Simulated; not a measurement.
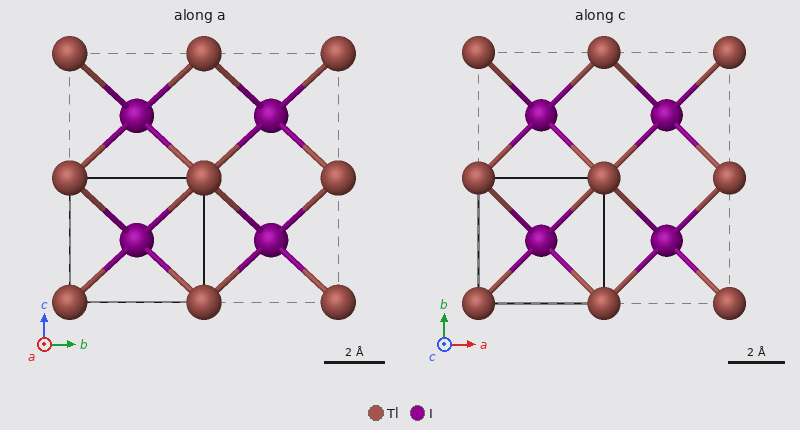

Ball-and-stick representation of a periodic structure, projected along the a axis and along the c axis. The structure is repeated 2×2×2 times; solid lines mark one simulation cell.

The input file of the run:
```yaml
crystal:
  lattice:
    - [4.53384, 0.0, 0.0]
    - [0.0, 4.53384, 0.0]
    - [0.0, 0.0, 4.198]
  atoms:
    - { symbol: Tl, position: [0.0, 0.0, 0.0] }
    - { symbol: I, position: [0.5, 0.5, 0.5] }
basis:
  ecutwfc: 500
kpoints:
  mp_grid: { grid: [6, 6, 6] }
hamiltonian:
  xc: r2scan
scf:
  occupations: { method: gaussian, width: 0.05 }
output:
  forces: true
  stress: true
  eigenvalues: true
  write_density: true
  write_potential: true
  elf: true
  volumetric_format: npy
```
Run as:
```sh
dft run input.yaml --threads 1 --pin off --max-ram 2560MiB --backend cpu --events-out ev --progress --plain --runs-dir out
```

Results below were computed with an electronic-structure code, DFT r2SCAN, scalar-relativistic, plane waves, PAW; the settings were plane waves up to 500 eV, 6×6×6 k-points, Gaussian smearing of 0.05 eV, no spin polarisation.

**What does the calculation say: metal or gapped?**

A semiconductor at this level, with a gap of 1.90 eV on the k-mesh (the true edges may lie between mesh points, so the gap can be somewhat smaller).

**What is the computed pressure?**

The computed pressure is -1.8 GPa (stretched: it would shrink). The stress isn't hydrostatic: its largest component is 2.3 GPa in size.

Starting structure: a structure as deposited in the Crystallography Open Database. The cell was then strained or its atoms displaced on purpose. The program was used for an electronic-structure calculation on it.

The r2SCAN single point behind this (2 atoms in its input) took 13 s on one thread of Arm Neoverse V1, with a peak memory of 0.55 GiB. The host was shared, so the time is rough. The program was a development build.
